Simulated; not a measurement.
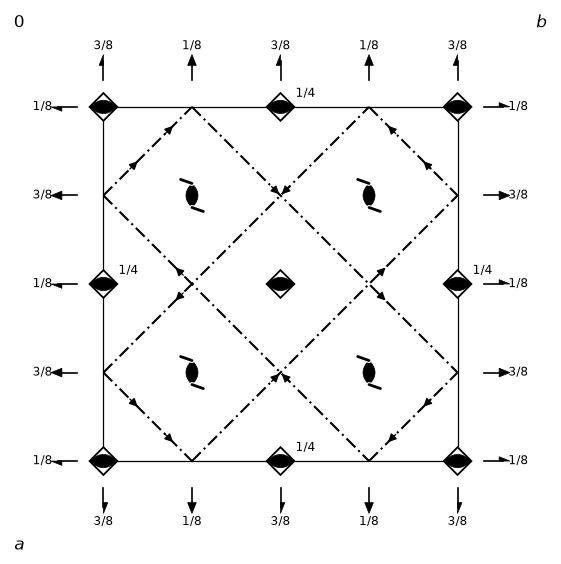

Symmetry elements of a space group, projected down c, computed from the operations of a computed or model structure of composition CdGeP2.

Symbols follow the International Tables: origin at the upper left, the third axis towards the viewer; heavy, dashed, dotted, dash-dotted and dash-dot-dot lines are mirror, in-plane glide, out-of-plane glide, diagonal (n; with arrows d) and double (e) glide planes seen edge on; arrows at the rim are 2 (full head) and 2₁ (half head) axes in the plane; the corner sign is a plane parallel to the page; fractions are heights. Handed screw axes carry their printed symbol instead of tails.

Which space group is it?

Answer. No. 122, I-42d; body-centred tetragonal, point group -42m, 16 general positions a cell.

List the elements shown.

Answer. −4 axes along c at (0, 0; inversion point at height 0), (0, 1/2; inversion point at height 1/4), (1/2, 0; inversion point at height 1/4), (1/2, 1/2; inversion point at height 0); 2₁ axes along c at (1/4, 1/4), (1/4, 3/4), (3/4, 1/4), (3/4, 3/4); d glide planes holding c and [1 1 0] or [−1 1 0]; 2 axes along a at height 1/8; 2 axes along b at height 3/8; 2₁ axes along a at height 3/8; 2₁ axes along b at height 1/8. Heights repeat every half period; positions are (a, b) fractions, modulo 1.

Write the general positions (in any order).

Answer. For each centring vector (0, 0, 0), (1/2, 1/2, 1/2):
x, y, z
y, −x, −z
−x, −y, z
−y, x, −z
x, −y+1/2, −z+1/4
y, x+1/2, z+1/4
−x, y+1/2, −z+1/4
−y, −x+1/2, z+1/4

Run time: the PBEsol single point behind this (16 atoms in its input) took 3.2 s of wall time on 4 threads (processor not recorded). Command: `dft run input.yaml --threads 4 --pin off --max-ram 5120MiB --backend cpu --events-out ev --progress --plain --runs-dir out`. The program was a development build.
